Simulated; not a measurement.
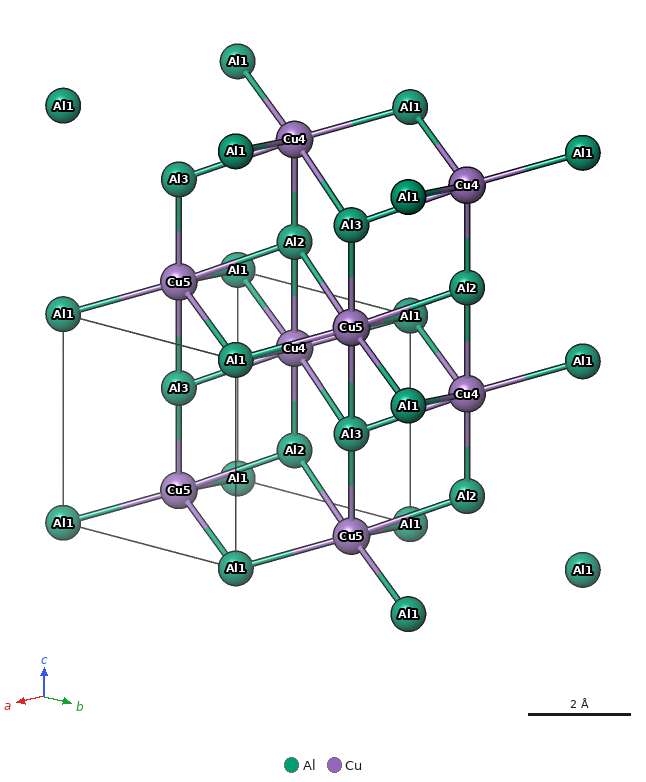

Figure 1. The input geometry of run A (ball-and-stick view of the cell of the calculation, repeated 1 × 2 × 2, seen at an oblique angle; atoms are numbered from 1 in the order of the input). An atom can appear more than once, as a periodic image.

# What a change does: single-point calculation on Al₃Cu₂

System: Al₃Cu₂ (5 atoms in the cell).
Method of run A: DFT PBEsol, scalar-relativistic, plane waves, PAW, no spin polarisation.

The structure derives from a Materials Project entry. Text and figures count atoms from 1; the logs count them from 0 in places.

Input file, run A:
```yaml
crystal:
  lattice:
    - [3.9346421713, 0.0, 0.0]
    - [-1.9673210856, 3.4075000751, 0.0]
    - [0.0, 0.0, 4.5835327975]
  atoms:
    - { symbol: Al, position: [0.0, 0.0, 0.0] }
    - { symbol: Al, position: [0.3333333333, 0.6666666667, 0.3515059889] }
    - { symbol: Al, position: [0.6666666667, 0.3333333333, 0.6484940111] }
    - { symbol: Cu, position: [0.3333333333, 0.6666666667, 0.8422899951] }
    - { symbol: Cu, position: [0.6666666667, 0.3333333333, 0.1577100049] }
basis:
  ecutwfc: 420
kpoints:
  mp_grid: { grid: [12, 12, 10] }
hamiltonian:
  xc: pbesol
scf:
  occupations: { method: gaussian, width: 0.15 }
output:
  forces: true
  stress: true
  eigenvalues: true
```

Command:
```bash
dft run input.yaml --threads 2 --pin off --max-ram 5120MiB --backend cpu --events-out ev --progress --plain --runs-dir out
```

Hardware: 2 threads of AMD EPYC (Zen 3), 189 GiB of memory available, shared host.

Output, shortened to warnings, some set-up lines, iterations and results (run A):
```
Basis set: ecut = 420 eV, 1191 PW (Γ), exchange–correlation on 54×54×64 points (8 copies of the dense FFT grid, shifted against one another)
Symmetry: 12 space group operations
k-points: 162 of 1440
Initial density: superposition of atomic densities (neutral atoms: chi_scale 0, normalization atom), corrected by the library's trained network
[...]
SCF iter   1: F=—  HF=-14751.156972 eV  |F-HF|=—  |Δ(HF+E_count)|=         —  Δρ=1.58e-2  dr2=8.88e-2  ethr=1.77e-3  ⟨swp⟩=6.2  Hψ=21250  notcnv=0
SCF iter   2: F=—  HF=-14751.140871 eV  |F-HF|=—  |Δ(HF+E_count)|=   1.61e-2  Δρ=1.41e-3  dr2=1.05e-3  ethr=1.89e-4  ⟨swp⟩=2.0  Hψ=8659  notcnv=0  defer=120
SCF iter   3: F=—  HF=-14751.139675 eV  |F-HF|=—  |Δ(HF+E_count)|=   1.20e-3  Δρ=1.84e-3  dr2=1.84e-3  ethr=2.23e-6  ⟨swp⟩=2.0  Hψ=8022  notcnv=0  defer=120
SCF iter   4: F=—  HF=-14751.139285 eV  |F-HF|=—  |Δ(HF+E_count)|=   3.90e-4  Δρ=7.18e-4  dr2=3.49e-4  ethr=2.23e-6  ⟨swp⟩=2.4  Hψ=6431  notcnv=0  defer=120
SCF iter   5: F=—  HF=-14751.139229 eV  |F-HF|=—  |Δ(HF+E_count)|=   5.58e-5  Δρ=2.35e-4  dr2=4.19e-5  ethr=7.42e-7  ⟨swp⟩=2.0  Hψ=6719  notcnv=0  defer=120
SCF iter   6: F=—  HF=-14751.139136 eV  |F-HF|=—  |Δ(HF+E_count)|=   9.36e-5  Δρ=4.54e-5  dr2=2.04e-6  ethr=8.92e-8  ⟨swp⟩=2.5  Hψ=6668  notcnv=0  defer=120
SCF iter   7: F=-14751.139135 eV  HF=-14751.139135 eV  |F-HF|=3.11e-8  |Δ(HF+E_count)|=   6.15e-7  Δρ=8.75e-6  dr2=6.76e-8  ethr=2.13e-10  ⟨swp⟩=6.8  Hψ=23528  notcnv=0
SCF 1 converged in 7 iterations: F = -14751.139135 eV  dr2 = 6.76e-8
SCF converged after 7 iterations
Free energy (F): -14751.139135 eV
Harris-Foulkes:  -14751.139135 eV  (|F-HF|=3.11e-8)
Internal energy: -14751.126130 eV  (E = F + TS)
E sigma→0 (E₀):  -14751.132633 eV
Entropy (-TS):   -0.013005 eV (-2.601 meV/atom)
Fermi energy:    13.842901 eV
--- Per-component energies (eV) ---
  E_band       = -844.462244
  E_kinetic    = 686.109352
  E_local      = -11138.255527  (includes V_loc(G=0)·N_el)
  E_nonlocal   = 802.015367
  E_hartree    = 5012.533451
  E_xc         = -306.503862
  E_vxc        = -331.651315  (∫ρ·V_xc dr)
  E_paw        = -4605.569434  (= ΣΔE_a)
  E_vpaw       = -887.757798  (= ΣTr[D̂ρ^β])
  E_aug_tail   = 0.000503  (compensation charges beyond the density's cutoff)
  E_ewald      = -5201.925801
  E_core_change = 0.469821  (= ΣΔE_core)
  E_smearing   = -0.013005  (= −TS)
  E_closure    = 0.000000  (closes the sum)
  Σ components = -14751.139135   (vs F -14751.139135, Δ=0.00e0)
--- Forces (eV/Å), atoms counted from 1 ---
  atom   1  Al    -0.00000000     0.00000000     0.00000000
  atom   2  Al     0.00000000     0.00000000     0.06986929
  atom   3  Al    -0.00000000    -0.00000000    -0.06986929
  atom   4  Cu    -0.00000000    -0.00000000     0.30104352
  atom   5  Cu     0.00000000     0.00000000    -0.30104352
  max |Σ_I F_I| component: 5.78e-18 eV/Å
--- Stress (GPa, compression-positive) ---
       22.253619       0.000000      -0.000000
        0.000000      22.253619       0.000000
       -0.000000       0.000000      39.216706
  P = ⅓ Tr σ = 27.9080 GPa (279.080 kbar)
```

The input of run B differs as follows (lines with − go, lines with + come):
```diff
-  mp_grid: { grid: [12, 12, 10] }
+  mp_grid: { grid: [12, 11, 11] }
+  max_iter: 100
```

How does run B compare with run A?

The free energy of run B is 0.5 meV per atom lower, which comes mainly from the change of mesh; a solver setting shouldn't move a converged energy. The number of SCF iterations is the same. The irreducible k-points go from 162 to 727. On the same kind of shared host run B took about 4.2 times as long.

Output, shortened to warnings, some set-up lines, iterations and results (run B):
```
Warning: crystal.symmetry: narrowed to the stabiliser of the k-point mesh — unitary ops 12 → 2; excluded 10 operations that carry a point of the 12×11×11 mesh (shift [0, 0, 0]) off the mesh (the run samples exactly the mesh kpoints.mp_grid names, as under crystal.symmetry.detect: false, and its converged state has the mesh's symmetry, not the crystal's; ε∞, the Born charges and the force …
Basis set: ecut = 420 eV, 1191 PW (Γ), exchange–correlation on 54×54×64 points (8 copies of the dense FFT grid, shifted against one another)
Symmetry: 2 space group operations
k-points: 727 of 1452
Initial density: superposition of atomic densities (neutral atoms: chi_scale 0, normalization atom), corrected by the library's trained network
[...]
SCF iter   1: F=—  HF=-14751.159514 eV  |F-HF|=—  |Δ(HF+E_count)|=         —  Δρ=1.57e-2  dr2=8.82e-2  ethr=1.77e-3  ⟨swp⟩=6.3  Hψ=95854  notcnv=0
SCF iter   2: F=—  HF=-14751.143484 eV  |F-HF|=—  |Δ(HF+E_count)|=   1.60e-2  Δρ=1.41e-3  dr2=1.08e-3  ethr=1.88e-4  ⟨swp⟩=2.0  Hψ=38775  notcnv=0  defer=515
SCF iter   3: F=—  HF=-14751.142296 eV  |F-HF|=—  |Δ(HF+E_count)|=   1.19e-3  Δρ=1.82e-3  dr2=1.86e-3  ethr=2.29e-6  ⟨swp⟩=2.0  Hψ=36027  notcnv=0  defer=515
SCF iter   4: F=—  HF=-14751.141905 eV  |F-HF|=—  |Δ(HF+E_count)|=   3.91e-4  Δρ=7.21e-4  dr2=3.59e-4  ethr=2.29e-6  ⟨swp⟩=2.5  Hψ=29883  notcnv=0  defer=515
SCF iter   5: F=—  HF=-14751.141846 eV  |F-HF|=—  |Δ(HF+E_count)|=   5.85e-5  Δρ=2.35e-4  dr2=4.28e-5  ethr=7.64e-7  ⟨swp⟩=2.0  Hψ=30573  notcnv=0  defer=515
SCF iter   6: F=—  HF=-14751.141748 eV  |F-HF|=—  |Δ(HF+E_count)|=   9.80e-5  Δρ=4.61e-5  dr2=2.10e-6  ethr=9.11e-8  ⟨swp⟩=2.4  Hψ=29489  notcnv=0  defer=515
SCF iter   7: F=-14751.141748 eV  HF=-14751.141748 eV  |F-HF|=3.07e-8  |Δ(HF+E_count)|=   6.38e-7  Δρ=8.83e-6  dr2=6.86e-8  ethr=2.13e-10  ⟨swp⟩=6.9  Hψ=104328  notcnv=0
SCF 1 converged in 7 iterations: F = -14751.141748 eV  dr2 = 6.86e-8
SCF converged after 7 iterations
Free energy (F): -14751.141748 eV
Harris-Foulkes:  -14751.141748 eV  (|F-HF|=3.07e-8)
Internal energy: -14751.130131 eV  (E = F + TS)
E sigma→0 (E₀):  -14751.135940 eV
Entropy (-TS):   -0.011616 eV (-2.323 meV/atom)
Fermi energy:    13.843595 eV
--- Per-component energies (eV) ---
  E_band       = -844.463540
  E_kinetic    = 686.107196
  E_local      = -11138.293563  (includes V_loc(G=0)·N_el)
  E_nonlocal   = 802.051945
  E_hartree    = 5012.559120
  E_xc         = -306.498578
  E_vxc        = -331.644421  (∫ρ·V_xc dr)
  E_paw        = -4605.600775  (= ΣΔE_a)
  E_vpaw       = -887.813182  (= ΣTr[D̂ρ^β])
  E_aug_tail   = 0.000503  (compensation charges beyond the density's cutoff)
  E_ewald      = -5201.925801
  E_core_change = 0.469821  (= ΣΔE_core)
  E_smearing   = -0.011616  (= −TS)
  E_closure    = 0.000000  (closes the sum)
  Σ components = -14751.141748   (vs F -14751.141748, Δ=0.00e0)
--- Forces (eV/Å), atoms counted from 1 ---
  atom   1  Al     0.00000000     0.00000000     0.00000000
  atom   2  Al    -0.00020493     0.00062869     0.07000349
  atom   3  Al     0.00020493    -0.00062869    -0.07000349
  atom   4  Cu     0.00020661    -0.00110691     0.29456038
  atom   5  Cu    -0.00020661     0.00110691    -0.29456038
  max |Σ_I F_I| component: 0.00e0 eV/Å
--- Stress (GPa, compression-positive) ---
       22.298253      -0.002838       0.007056
       -0.002838      22.304897       0.012104
        0.007056       0.012104      39.122429
  P = ⅓ Tr σ = 27.9085 GPa (279.085 kbar)
```

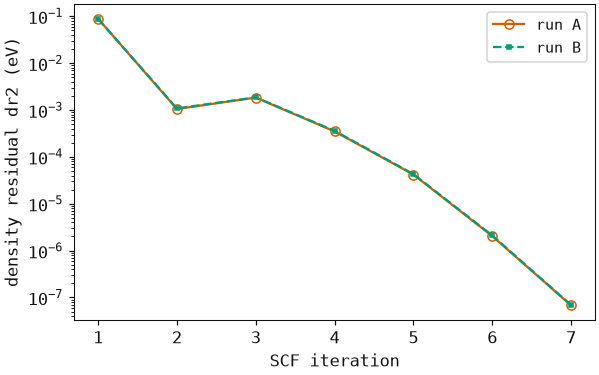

Figure 2. Convergence of the two runs: density residual dr2 against the SCF iteration. Run A takes 7 iterations in all, and run B takes 7.

The two runs side by side:

| quantity | run A | run B |
| --- | --- | --- |
| outcome | converged | converged |
| free energy per atom (eV) | −2950.2278 | −2950.2283 |
| energy per atom, smearing taken to zero (eV) | −2950.2265 | −2950.2272 |
| gap on the mesh (eV) | 0.00 | 0.00 |
| pressure (GPa) | 27.91 | 27.91 |
| largest force (eV/Å) | 0.301 | 0.295 |
| SCF iterations | 7 | 7 |
| irreducible k-points | 162 | 727 |
| plane waves at Γ | 1191 | 1191 |
| wall time (shared host) | 17 s | 71 s |

For run B: This input holds a deliberate fault: a mesh that breaks the symmetry (`kpoints.mp_grid.grid`). It hardly changed the energy here: the run converged to that of the sound run within 1 meV per atom. Warnings: the k-point mesh lowers the symmetry that the run can use.
